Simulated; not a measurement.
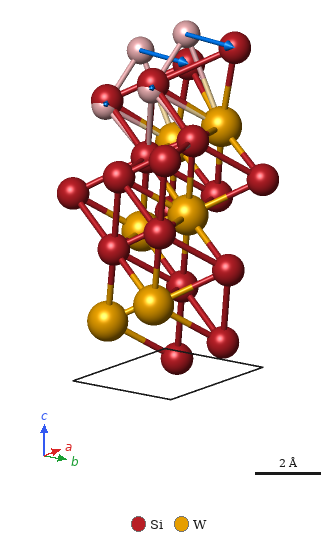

This is a constrained relaxation of a slab of composition Si7W3 (cut from the I4/mmm phase). The starting structure is drawn faded, the final one solid; blue arrows show the displacements, at their true length.

Style: ball-and-stick. Shown: the 2 × 1 repeat of the cell, outlined in the plane, without the vacuum, from a free direction.

Case: Si put at a bridge Si-W site. The slab is the (1 0 1) face of Si2W with Si on it. 4 atoms are held fixed.

Theory: DFT PBEsol, scalar-relativistic, plane waves, PAW.

Input file:
```yaml
crystal:
  lattice:
    - [3.2024995622, 0.0, 0.0]
    - [-1.6012497811, 4.2232001613, 0.0]
    - [0.0, 0.0, 26.9092506114]
  atoms:
    - { symbol: Si, position: [0.4301706655, 0.860341331, 0.3158765037] }
    - { symbol: W, position: [0.1437589313, 0.2875178626, 0.3527131646] }
    - { symbol: Si, position: [0.8573471971, 0.7146943943, 0.3895498253] }
    - { symbol: Si, position: [0.5739295968, 0.1478591936, 0.4260013975] }
    - { symbol: W, position: [0.2864726639, 0.5728754132, 0.4627559928] }
    - { symbol: Si, position: [0.0007512532, 0.0014566032, 0.5000789027] }
    - { symbol: Si, position: [0.714878813, 0.4290563263, 0.5379624451] }
    - { symbol: W, position: [0.4249673995, 0.8495558617, 0.5702575827] }
    - { symbol: Si, position: [0.1348209308, 0.2685091698, 0.6061027524] }
    - { symbol: Si, position: [1.2798941652, 0.5590325157, 0.6752239638] }
basis:
  ecutwfc: 420
kpoints:
  mp_grid: { grid: [10, 7, 1] }
hamiltonian:
  xc: pbesol
scf:
  occupations: { method: gaussian, width: 0.1 }
output:
  forces: true
  eigenvalues: true
relax:
  adjacent_minimum: "off"
  f_tol: 0.03
  max_steps: 70
  constraints: [{ sites: [0, 1, 2, 3] }]
efield:
  axis: 3
  dipole_correction: true
  ramp_width: 0.04
```

Command:
```bash
dft run input.yaml --threads 2 --pin off --max-ram 5120MiB --backend cpu --events-out ev --progress --plain --runs-dir out
```

Describe the change and its energy.

The energy falls by 1.009 eV per cell of the calculation in 15 geometry steps. The largest force component left free by the constraints goes from 1.1 to 0.016 eV/Å. The largest move is that of Si10, 1.93 Å at 71° to the normal (−c side). Largest moves by element: Si 1.93 Å, W 0.01 Å. The cell doesn't change. Among the contacts that change: W8–Si10 4.442 → 2.752 Å, Si9–Si10 3.873 → 2.419 Å, Si9–Si10 (another image) 3.902 → 2.813 Å, Si9–Si10 (another image) 2.228 → 2.809 Å. New near contacts form, among them: W8–Si10 (4.44 → 2.75 Å). Bond angles that change, for instance: Si7–Si9–W8 107.9° → 100.8°, W8–Si9–W8 120.2° → 115.5°, W8–Si9–W8 76.9° → 73.0°.

Limits of the set-up: the periodic images lie only 3.2 Å apart, so the values are limited by the cell's size.

The PBEsol relaxation behind this (10 atoms in its input) needed 3.1 min of wall time on 2 threads of AMD EPYC 9R45 (Zen 5), with a peak memory of 0.9 GiB. The host was shared, and the program was a development build.
